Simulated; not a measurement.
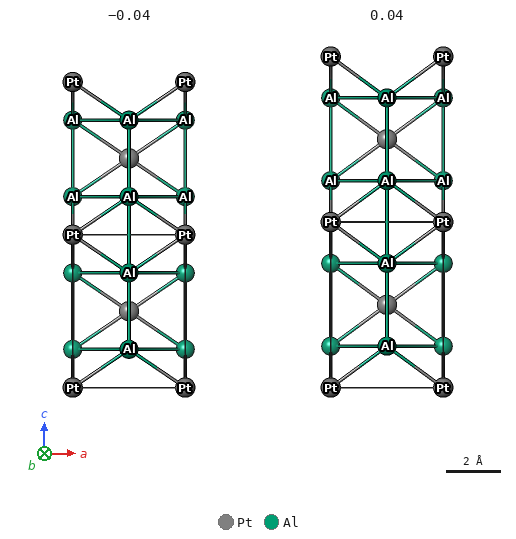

A crystal of Al2Pt (set up in I4/mmm), held at several strains, with the atoms relaxed (per unit of the tabulated number the cell is strained by 1.0 along c). The picture shows the first and the last member. The picture is a ball-and-stick view of the conventional cell (2 times the calculation's cell), repeated 1 × 1 × 2 with one cell outlined, seen along the b axis. Lengths and directions refer to the drawn axes.

Computed with an electronic-structure code: PBE, built-in PAW. Settings: plane-wave cutoff 420 eV; k-point mesh 7 × 7 × 7; occupations fermi-dirac; smearing width 0.05 eV; no spin polarisation; atoms relaxed in a fixed cell; force threshold 0.01 eV/Å.

| strain | energy (meV/atom) |
| --- | --- |
| −0.04 | 26.23 |
| −0.02 | 9.11 |
| −0.01 | ? |
| 0 | 0.00 |
| 0.01 | −1.78 |
| 0.02 | −1.77 |
| 0.04 | 3.48 |

**Estimate the missing row from the others, and compare with the calculation.**

A parabola through three neighbouring rows (−0.02, 0, 0.01) gives, with Lagrange weights, (0.3333)(9.11) + (1.0000)(0.00) + (−0.3333)(−1.78) = 3.63 meV/atom. The calculation gives 3.62 meV/atom. The estimate is 0.01 meV/atom too high. The lowest tabulated energy lies at 0.01, so the unstrained cell isn't a minimum along this strain at this level. From the first member to the last: Al–Al 2.837 → 3.073 Å, Al–Pt 2.525 → 2.594 Å.

The whole series:

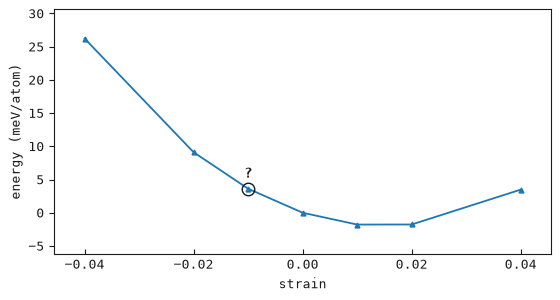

Whether another phase lies lower wasn't checked.

Timing: 7 timed runs behind this (PBE relaxation; inputs of 3 atoms) needed 0.86 to 1.5 s of wall time each (median 1.3 s), on 2 threads of Arm Neoverse V1. Launch command: `dft run input.yaml --threads 2 --pin off --max-ram 5632MiB --backend cpu --events-out ev --progress --plain --runs-dir out`. The hosts were shared with other jobs. The program was a development build.
